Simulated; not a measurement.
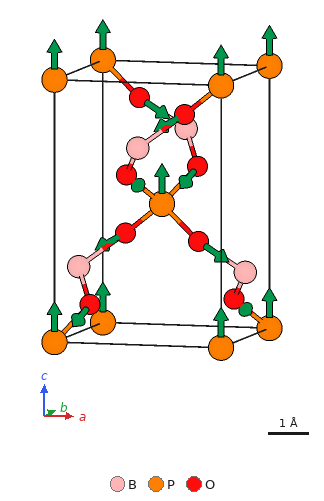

One vibrational mode of a crystal of BPO₄ at the zone centre. Displacements are drawn as green arrows; their common scale and sign are arbitrary. A ball-and-stick model of the conventional cell (2 times the calculation's cell), seen slightly off an axis. Lengths and directions refer to the drawn axes.

The calculation used an electronic-structure code, DFT PBEsol, scalar-relativistic, plane waves, PAW.

Input
```yaml
crystal:
  lattice:
    - [-2.1893113584, 2.1893113584, 3.3333318805]
    - [2.1893113584, -2.1893113584, 3.3333318805]
    - [2.1893113584, 2.1893113584, -3.3333318805]
  atoms:
    - { symbol: B, position: [0.75, 0.25, 0.5] }
    - { symbol: P, position: [0.0, 0.0, 0.0] }
    - { symbol: O, position: [0.3862595946, 0.2647229949, 0.3970248266] }
    - { symbol: O, position: [0.7352770051, 0.1323018318, 0.1215365998] }
    - { symbol: O, position: [0.8676981682, 0.989234768, 0.6029751734] }
    - { symbol: O, position: [0.010765232, 0.6137404054, 0.8784634002] }
basis:
  ecutwfc: 420
kpoints:
  mp_grid: { grid: [8, 8, 8] }
hamiltonian:
  xc: pbesol
scf:
  occupations: { method: fixed }
output:
  eigenvalues: true
phonons:
  method: dfpt
  dielectric: true
  rigid_motions: translations
  eigenvectors: true
```

Launched with:
```bash
dft run input.yaml --threads 2 --pin off --max-ram 7168MiB --backend cpu --events-out ev --progress --plain --runs-dir out
```

Frequencies are those without the non-analytic (LO–TO) term.

**Give the symmetry, activity and frequency of this mode.**

This is the B mode at 1028 cm⁻¹, optical level 9 of 11, counted from below, infrared- and Raman-active by symmetry. Of the bonds it mainly stretches O–P, some lengthening while others shorten; the kinetic energy is shared as O 69 %, P 31 %. Its infrared intensity is 25 (D/Å)²/amu.

The PBEsol phonon run behind this needed 3.7 min of wall time on 2 threads of Arm Neoverse V2, with a peak memory of 1.5 GiB. The host was shared with other jobs. The program was a development build.
